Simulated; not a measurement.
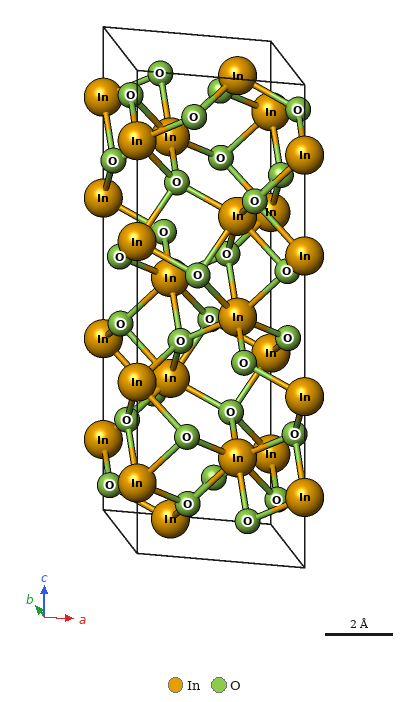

*The structure (ball-and-stick view of the cell 3 times as large as that of the calculation, set on its symmetry axes, seen slightly off an axis). An atom can appear more than once, as a periodic image.*

Near neighbours in the periodic cell (some may lie outside the picture): In has 6 O at 2.10 to 2.24 Å; O has 4 In at 2.10 to 2.24 Å.

# In$_{2}$O$_{3}$: band-structure calculation

In$_{2}$O$_{3}$ (10 atoms in the cell), computed with DFT, PBE, plane waves, PAW, no spin polarisation.

The structure derives from a Materials Project entry. The geometry comes from this level: r2SCAN (a point of a series of strains). It belongs to a series of runs on one base structure; here: epitaxial_xy strain -3.0%. Figures and captions count atoms from 1; the log counts them from 0 in places.

The program's output
```
scf.n_extra_bands = 6 over 44 filled bands (N_el = 88.0): the run solves 50 bands
Engine: dft, x86_64-unknown-linux-gnu
Pseudopotentials: kind: paw
Pseudopotential: In, paw, valence charge 13, recommended cutoff 420 eV (normal), In.paw
Pseudopotential: O, paw, valence charge 6, recommended cutoff 420 eV (normal), O.paw
Functional definition: PBE
  parameter kappa = 0.804
  parameter beta = 0.06672455060314922
  exchange = pbe_x(kappa = kappa, mu = beta*pi^2/3)
  correlation = pbe_c(beta = beta)
Crystal: 10 atoms, lattice volume = 123.947 Å³
Basis set: ecut = 420 eV, 2393 PW (Γ), exchange–correlation on 80×80×80 points (8 copies of the dense FFT grid, shifted against one another)
Bands: 50, of which v1, the nominal top of the filled ones, is band 44 counted from 1 (43 counted from 0)
Symmetry: 12 space group operations
Space group: R-3c (ITA 167), of the structure as read, at distance tolerance 5.0e-5 Å
k-points: 32 of 216
Non-local potential: In, projectors of the file, l = 0: 2, l = 1: 2, l = 2: 2, l = 3: 2
Non-local potential: O, projectors of the file, l = 0: 2, l = 1: 2, l = 2: 1
PAW form: soft (Blöchl's): semilocal exchange-correlation on the pseudo side does not see the compensation charge
PAW one-centre angular grid: In, 590 points (default); XC on 64 Gauss nodes
PAW one-centre angular grid: O, 110 points (default); XC on 64 Gauss nodes
Initial density: superposition of atomic densities (neutral atoms: chi_scale 0, normalization atom), corrected by the library's trained network
Initial wavefunctions: pseudopotential atomic-orbital guess
Functional: x = pbe(κ = 0.804, μ = 0.2195149727645171), c = pbe(β = 0.06672455060314922)
SCF iter   1: F=—  HF=-25795.954844 eV  |F-HF|=—  |Δ(HF+E_count)|=         —  Δρ=1.01e-3  dr2=6.17e-4  ethr=1.77e-3  ⟨swp⟩=7.1  Hψ=6100  notcnv=0
preconditioner: auto → Resta (q_TF=auto, 2.577 Å⁻¹)  ε∞=5.2  [insulator: Δε(μ)=1.357 eV  Ē_g=15.246 eV  σ=0.020 eV  W_gap=1.00  n_scr=34 (ndim 8)  ℏωp=31.3 eV  f_vac=0.029  D(μ)=0.00/eV (n_scr^D=0)  ε∞_Penn≈5.2]
SCF iter   2: F=—  HF=-25795.955190 eV  |F-HF|=—  |Δ(HF+E_count)|=   3.46e-4  Δρ=5.36e-4  dr2=1.27e-4  ethr=7.01e-7  ⟨swp⟩=3.1  Hψ=3818  notcnv=0  defer=31
SCF iter   3: F=—  HF=-25795.955530 eV  |F-HF|=—  |Δ(HF+E_count)|=   3.39e-4  Δρ=2.34e-4  dr2=3.94e-5  ethr=1.44e-7  ⟨swp⟩=2.0  Hψ=2076  notcnv=0  defer=31
SCF iter   4: F=—  HF=-25795.955613 eV  |F-HF|=—  |Δ(HF+E_count)|=   8.29e-5  Δρ=3.95e-5  dr2=2.65e-6  ethr=4.47e-8  ⟨swp⟩=2.8  Hψ=2956  notcnv=0  defer=31
SCF iter   5: F=—  HF=-25795.955615 eV  |F-HF|=—  |Δ(HF+E_count)|=   2.36e-6  Δρ=1.37e-5  dr2=2.84e-7  ethr=3.01e-9  ⟨swp⟩=2.9  Hψ=3307  notcnv=0  defer=31
SCF iter   6: F=-25795.955615 eV  HF=-25795.955615 eV  |F-HF|=1.77e-8  |Δ(HF+E_count)|=   3.88e-7  Δρ=4.55e-6  dr2=2.73e-8  ethr=1.14e-10  ⟨swp⟩=13.7  Hψ=11910  notcnv=0
SCF 1 converged in 6 iterations: F = -25795.955615 eV  dr2 = 2.73e-8
  greatest PAW one-centre occupation: 0.990 electrons in one spin orbital (limit 2), on the In atom at site 3 (counted from 0), in its partial waves of l = 2
```

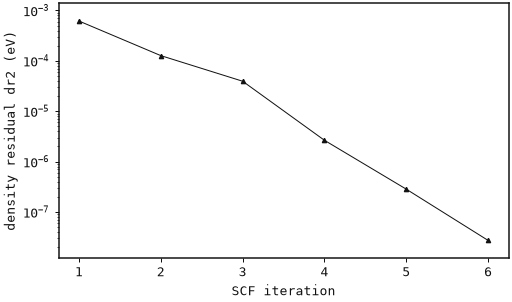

*Convergence of the self-consistent field: density residual dr2 against the SCF iteration.*

The residual falls at every step.

```
NSCF: frozen V_eff on 8 k-points
SCF converged after 6 iterations
Free energy (F): -25795.955615 eV
Harris-Foulkes:  -25795.955615 eV  (|F-HF|=1.77e-8)
Internal energy: -25795.955615 eV  (E = F + TS)
E sigma→0 (E₀):  -25795.955615 eV
Fermi energy:    10.036989 eV
--- Per-component energies (eV) ---
  E_band       = 60.636673
  E_kinetic    = 2042.027787
  E_local      = -5862.360061  (includes V_loc(G=0)·N_el)
  E_nonlocal   = 1776.222337
  E_hartree    = 2265.233976
  E_xc         = -1300.290585
  E_vxc        = -959.374646  (∫ρ·V_xc dr)
  E_paw        = -17594.380023  (= ΣΔE_a)
  E_vpaw       = -1466.363838  (= ΣTr[D̂ρ^β])
  E_aug_tail   = 0.014726  (compensation charges beyond the density's cutoff)
  E_ewald      = -7122.423773
  E_smearing   = -0.000000  (= −TS)
  E_closure    = 0.000000  (closes the sum)
  Σ components = -25795.955615   (vs F -25795.955615, Δ=0.00e0)
--- Forces (eV/Å), atoms counted from 1 ---
  atom   1  In    -0.00000000    -0.00000000    -0.08814087
  atom   2  In     0.00000000     0.00000000     0.08814087
  atom   3  In     0.00000000     0.00000000     0.08814087
  atom   4  In    -0.00000000    -0.00000000    -0.08814087
  atom   5  O     -0.00039087    -0.00067701     0.00000000
  atom   6  O     -0.00039087     0.00067701    -0.00000000
  atom   7  O      0.00078174     0.00000000     0.00000000
  atom   8  O      0.00039087     0.00067701    -0.00000000
  atom   9  O     -0.00078174     0.00000000     0.00000000
  atom  10  O      0.00039087    -0.00067701     0.00000000
  max |Σ_I F_I| component: 3.47e-18 eV/Å
--- Stress (GPa, compression-positive) ---
       16.683740       0.000000       0.000000
        0.000000      16.683740      -0.000000
        0.000000      -0.000000       6.617069
  P = ⅓ Tr σ = 13.3282 GPa (133.282 kbar)
--- Band table (eV; the first three rows and the last of 32) ---
  k-point 0: bands = ["-8.5434", "-7.6287", "-7.6287", "-7.3984", "-7.3553", "-7.3553", "-3.1128", "-3.1128", "-2.9759", "-2.9759", "-2.8815", "-2.7880", "-2.7699", "-2.7699", "-2.7187", "-2.7187", "-2.6359", "-2.6359", "-2.5414", "-2.5343", "-2.5343", "-2.4955", "-2.2238", "-2.2238", "-1.4110", "-1.4110", "3.2320", "4.0396", "5.1306", "5.1306", "5.7960", "6.1935", "6.6359", "6.6359", "6.8093", "8.4401", "8.4401", "8.4774", "8.7447", "8.7447", "8.9898", "8.9898", "9.3407", "9.3407", "10.7029", "15.1491", "15.6928", "17.1872", "18.0662", "18.0662"]
  k-point 1: bands = ["-8.4623", "-7.6173", "-7.6168", "-7.4763", "-7.3774", "-7.3720", "-3.0959", "-3.0850", "-2.9687", "-2.9619", "-2.8773", "-2.8282", "-2.7662", "-2.7514", "-2.7297", "-2.7076", "-2.6542", "-2.6409", "-2.5467", "-2.5259", "-2.5082", "-2.4533", "-2.2510", "-2.2145", "-1.5463", "-1.4619", "3.3712", "3.9828", "4.7829", "5.5547", "5.6477", "6.4239", "6.6682", "7.0006", "7.2521", "7.7171", "8.3112", "8.3958", "8.5468", "8.6555", "8.9591", "9.0029", "9.0889", "9.2568", "11.5713", "15.4610", "15.5109", "16.8336", "17.4021", "18.1272"]
  k-point 2: bands = ["-8.2431", "-7.6758", "-7.5793", "-7.5768", "-7.4363", "-7.4344", "-3.0693", "-3.0309", "-2.9437", "-2.9184", "-2.8735", "-2.8609", "-2.7707", "-2.7612", "-2.7346", "-2.7229", "-2.6417", "-2.6341", "-2.5861", "-2.5118", "-2.5102", "-2.3544", "-2.2336", "-2.1749", "-1.8184", "-1.6292", "3.7257", "4.1359", "4.3267", "5.5540", "6.1556", "6.5181", "6.7206", "7.1363", "7.6241", "7.7128", "8.0109", "8.0704", "8.4368", "8.5870", "8.6267", "8.6568", "9.0793", "9.2197", "13.0017", "15.2723", "15.4452", "15.9682", "17.4046", "17.8845"]
  k-point 31: bands = ["-8.0100", "-8.0100", "-7.4975", "-7.4975", "-7.4975", "-7.4975", "-2.9965", "-2.9965", "-2.9965", "-2.9965", "-2.9485", "-2.9485", "-2.7861", "-2.7861", "-2.7861", "-2.7861", "-2.5377", "-2.5377", "-2.5377", "-2.5377", "-2.4173", "-2.4173", "-1.9201", "-1.9201", "-1.9201", "-1.9201", "4.2357", "4.2357", "5.3870", "5.3870", "6.2817", "6.2817", "6.2817", "6.2817", "7.1667", "7.1667", "8.0789", "8.0789", "8.0789", "8.0789", "9.1481", "9.1481", "9.1481", "9.1481", "13.8289", "13.8289", "16.6949", "16.6949", "18.0151", "18.0151"]
```

File rho_z.tsv
```
# z_ang	rho[e/angstrom^3]
# format = dft-planar-average/11
# lattice	2.671287511	1.542268564	5.014234849
# lattice	-2.671287511	1.542268564	5.014234849
# lattice	0.000000000	-3.084537127	5.014234849
# sites	10
# site	49	0.000000000	0.000000000	9.711881921
# site	49	0.000000000	0.000000000	12.852174899
# site	49	0.000000000	0.000000000	5.330822626
# site	49	0.000000000	0.000000000	2.190529647
# site	8	-1.875920773	-0.164652963	6.267793561
# site	8	0.795366738	1.706921526	6.267793561
# site	8	1.080554035	-1.542268564	6.267793561
# site	8	1.875920773	0.164652963	8.774910985
# site	8	-1.080554035	1.542268564	8.774910985
# site	8	-0.795366738	-1.706921526	8.774910985
0.000000	6.673502e-1
0.147175	6.715913e-1
0.294351	6.846193e-1
0.441526	7.044599e-1
0.588701	7.240622e-1
0.735877	7.355397e-1
0.883052	7.363849e-1
1.030227	7.293508e-1
1.177403	7.186711e-1
1.324578	7.089583e-1
1.471753	7.049747e-1
1.618929	7.089583e-1
1.766104	7.186711e-1
1.913279	7.293508e-1
2.060455	7.363849e-1
2.207630	7.355397e-1
2.354805	7.240622e-1
2.501980	7.044599e-1
2.649156	6.846193e-1
2.796331	6.715913e-1
2.943506	6.673502e-1
3.090682	6.715913e-1
3.237857	6.846193e-1
3.385032	7.044599e-1
3.532208	7.240622e-1
3.679383	7.355397e-1
3.826558	7.363849e-1
3.973734	7.293508e-1
4.120909	7.186711e-1
4.268084	7.089583e-1
4.415260	7.049747e-1
4.562435	7.089583e-1
4.709610	7.186711e-1
4.856786	7.293508e-1
5.003961	7.363849e-1
5.151136	7.355397e-1
5.298312	7.240622e-1
5.445487	7.044599e-1
5.592662	6.846193e-1
5.739838	6.715913e-1
```

File v_z.tsv
```
# z_ang	v_es[eV]	v_tot[eV]
# format = dft-planar-average/11
# xc	pbe
# density_cutoff_ev	1680
# datasets	In=:simpson_from_first_knot:soft	O=:simpson_from_first_knot:soft
# lattice	2.671287511	1.542268564	5.014234849
# lattice	-2.671287511	1.542268564	5.014234849
# lattice	0.000000000	-3.084537127	5.014234849
# sites	10
# site	49	0.000000000	0.000000000	9.711881921
# site	49	0.000000000	0.000000000	12.852174899
# site	49	0.000000000	0.000000000	5.330822626
# site	49	0.000000000	0.000000000	2.190529647
# site	8	-1.875920773	-0.164652963	6.267793561
# site	8	0.795366738	1.706921526	6.267793561
# site	8	1.080554035	-1.542268564	6.267793561
# site	8	1.875920773	0.164652963	8.774910985
# site	8	-1.080554035	1.542268564	8.774910985
# site	8	-0.795366738	-1.706921526	8.774910985
0.000000	4.783900e0	-6.416818e0
0.147175	4.896496e0	-6.306909e0
0.294351	5.202281e0	-6.007342e0
0.441526	5.644090e0	-5.570060e0
0.588701	5.979227e0	-5.235962e0
0.735877	5.949372e0	-5.270985e0
0.883052	5.686128e0	-5.546670e0
1.030227	5.398142e0	-5.848772e0
1.177403	5.088004e0	-6.183877e0
1.324578	4.762775e0	-6.551523e0
1.471753	4.606705e0	-6.731842e0
1.618929	4.762775e0	-6.551523e0
1.766104	5.088004e0	-6.183877e0
1.913279	5.398142e0	-5.848772e0
2.060455	5.686128e0	-5.546670e0
2.207630	5.949372e0	-5.270985e0
2.354805	5.979227e0	-5.235962e0
2.501980	5.644090e0	-5.570060e0
2.649156	5.202281e0	-6.007342e0
2.796331	4.896496e0	-6.306909e0
2.943506	4.783900e0	-6.416818e0
3.090682	4.896496e0	-6.306909e0
3.237857	5.202281e0	-6.007342e0
3.385032	5.644090e0	-5.570060e0
3.532208	5.979227e0	-5.235962e0
3.679383	5.949372e0	-5.270985e0
3.826558	5.686128e0	-5.546670e0
3.973734	5.398142e0	-5.848772e0
4.120909	5.088004e0	-6.183877e0
4.268084	4.762775e0	-6.551523e0
4.415260	4.606705e0	-6.731842e0
4.562435	4.762775e0	-6.551523e0
4.709610	5.088004e0	-6.183877e0
4.856786	5.398142e0	-5.848772e0
5.003961	5.686128e0	-5.546670e0
5.151136	5.949372e0	-5.270985e0
5.298312	5.979227e0	-5.235962e0
5.445487	5.644090e0	-5.570060e0
5.592662	5.202281e0	-6.007342e0
5.739838	4.896496e0	-6.306909e0
```

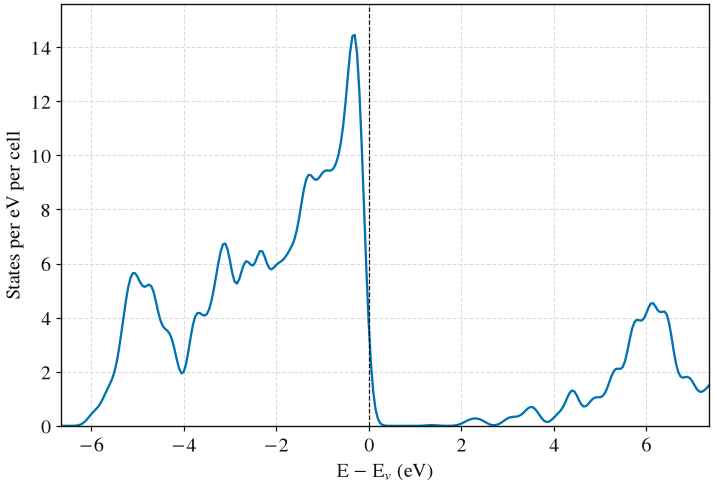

*Density of states (the curve is built from the levels of the k mesh with Gaussians 0.3 eV wide, which also blur the band edges), with energies from the valence-band top.*

There is a gap of 1.36 eV on the k-point mesh. Small ripples come from the finite k-point mesh.

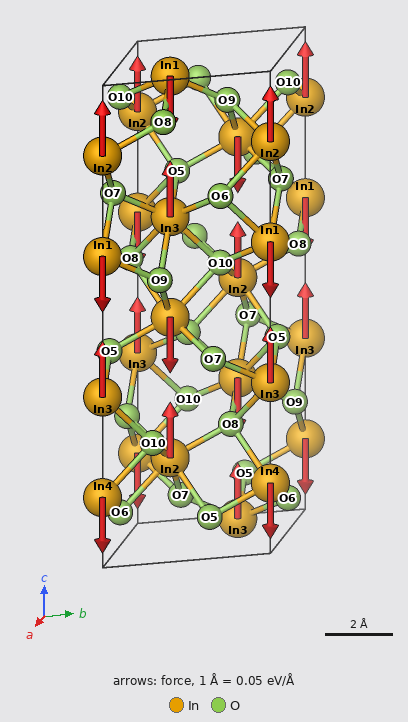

*Forces on the atoms as red arrows (ball-and-stick view of the cell 3 times as large as that of the calculation, set on its symmetry axes, seen slightly off an axis; atoms are numbered from 1 in the order of the input).*

The largest act on all 4 In atoms (0.09 eV/Å). The geometry is not a stationary point of this energy.

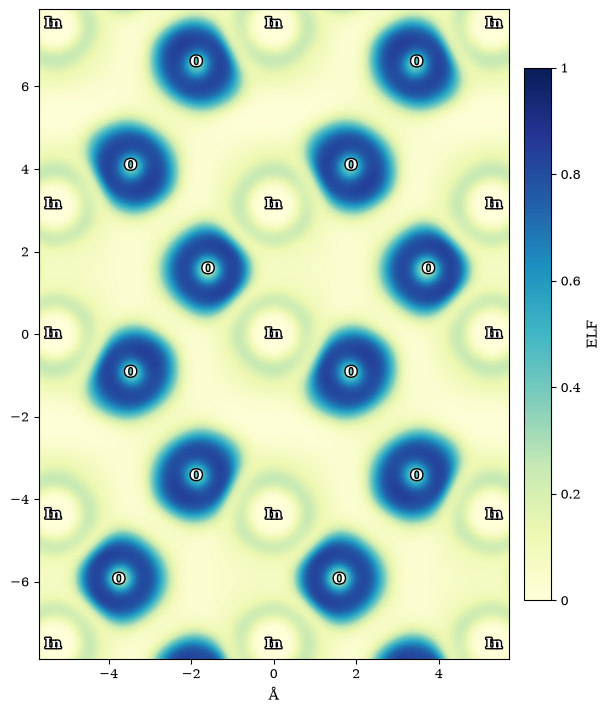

*ELF on the (010) plane of the conventional cell.*

The section cuts through In and O sites. In–O (2.10 Å): the ELF is about 0.15 at the midpoint. In–O (2.24 Å): the ELF is about 0.15 at the midpoint. The fields are those of the smooth PAW valence density.

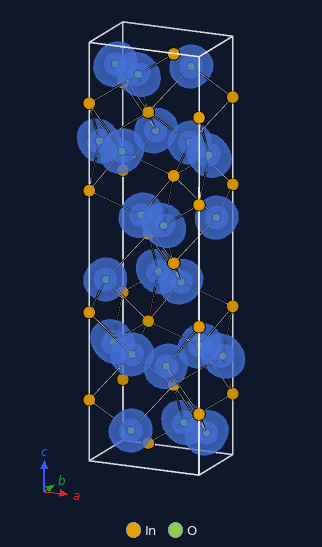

*Isosurface of the ELF at 0.75 (blue), seen slightly off an axis. Core shells and regions of very low density are left out. Sticks mark near contacts. The outline is the cell set on symmetry axes.*

Profiles from the grid: In–O (2.10 Å): the ELF is about 0.15 at the midpoint. In–O (2.24 Å): the ELF is about 0.15 at the midpoint.

This output came from the following input.

Input
```yaml
crystal:
  lattice:
    - [2.6712875109, 1.5422685635, 5.0142348488]
    - [-2.6712875109, 1.5422685635, 5.0142348488]
    - [0.0, -3.084537127, 5.0142348488]
  atoms:
    - { symbol: In, position: [0.645620732, 0.645620732, 0.645620732] }
    - { symbol: In, position: [0.854379268, 0.854379268, 0.854379268] }
    - { symbol: In, position: [0.354379268, 0.354379268, 0.354379268] }
    - { symbol: In, position: [0.145620732, 0.145620732, 0.145620732] }
    - { symbol: O, position: [0.0477465865, 0.75, 0.4522534135] }
    - { symbol: O, position: [0.75, 0.4522534135, 0.0477465865] }
    - { symbol: O, position: [0.4522534135, 0.0477465865, 0.75] }
    - { symbol: O, position: [0.9522534135, 0.25, 0.5477465865] }
    - { symbol: O, position: [0.5477465865, 0.9522534135, 0.25] }
    - { symbol: O, position: [0.25, 0.5477465865, 0.9522534135] }
kpoints:
  mp_grid: { grid: [6, 6, 6] }
  band_path:
    path:
      - [0.0, 0.0, 0.0]
      - [0.5, 0.5, 0.5]
      - [0.7617877973, 0.2382122027, 0.5]
      - [0.5, -0.2382122027, 0.2382122027]
      - [0.5, 0.0, 0.0]
      - [0.3691061014, -0.3691061014, 0.0]
      - [0.6308938986, 0.0, 0.3691061014]
      - [0.5, 0.0, 0.5]
    npoints: 1
hamiltonian:
  xc: pbe
scf:
  occupations: { method: fermi_dirac, width: 0.02 }
  n_extra_bands: 6
output:
  forces: true
  stress: true
  eigenvalues: true
  write_density: true
  write_potential: true
  elf: true
  volumetric_format: npy
```

Launch command:
```bash
dft run input.yaml --threads 2 --pin off --max-ram 18432MiB --backend cpu --events-out ev --progress --plain --runs-dir out
```

Results in brief

- outcome: converged
- space group (tolerance 0.01 Å): R-3c (167)
- electrons treated: 88
- free energy: −25795.9556 eV
- Fermi energy: 10.037 eV
- gap on the k-point mesh: 1.36 eV
- pressure: 13.33 GPa
- largest force (length of the vector): 0.088 eV/Å
- hardware: 2 threads of AMD EPYC (Zen 3), 264 GiB of memory available, shared host
- wall time: 5.6 s (CPU time 11 s)
- peak memory: 0.64 GiB
